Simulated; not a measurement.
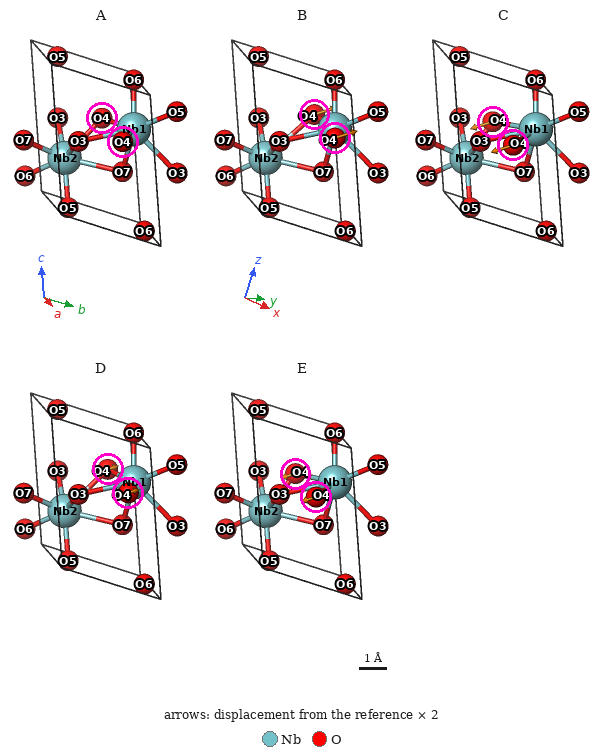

A scan of solid Nb2O5 (C2): O4 (one in each cell of 7 atoms) is moved along Cartesian [1 1 1], all else fixed. The picture is a ball-and-stick view of the cell of the calculation, seen slightly off an axis. The ringed atoms are those of the scanned coordinate. Orange arrows: displacements from the reference.

All numbers below come from an electronic-structure code, DFT PBEsol, scalar-relativistic, plane waves, PAW. Set-up: plane-wave cutoff 420 eV; k-point mesh 8 × 8 × 6; occupations gaussian; smearing width 0.05 eV; no spin polarisation. Energies (free energies at the smearing named) are counted from the relaxed crystal.

Rank the frames from lowest to highest energy.

Lowest first: A (the displacement 0.00 Å, 0.00 eV/cell), D (the displacement 0.225 Å, 0.34 eV/cell), E (the displacement −0.30 Å, 0.83 eV/cell), B (the displacement 0.45 Å, 1.21 eV/cell), C (the displacement −0.45 Å, 2.08 eV/cell). Over the whole scan: of the computed points the lowest is at the displacement 0.00 Å, 0.00 eV/cell. The end points stand at 2.08 eV/cell (−0.45 Å) and 1.21 eV/cell (0.45 Å). A fit over the points gives a curvature at zero of about 15 eV/Å². The well is lopsided: at ±0.450 Å the energy is 1.7 times higher on the negative side. At the highest point the shortest interatomic distance is 1.68 Å, against 1.88 Å in the reference. The distortion takes the space group from C2 to P1.

Cost: 10 of the runs behind this (PBEsol single point; inputs of 7 atoms) needed 21 to 42 s of wall time each (median 33 s), on 2 threads of Intel Xeon Platinum 8259CL (Skylake/Cascade Lake). Launch command: `dft run input.yaml --threads 2 --pin off --max-ram 5120MiB --backend cpu --events-out ev --progress --plain --runs-dir out`. The hosts were shared with other jobs. The program was a development build.
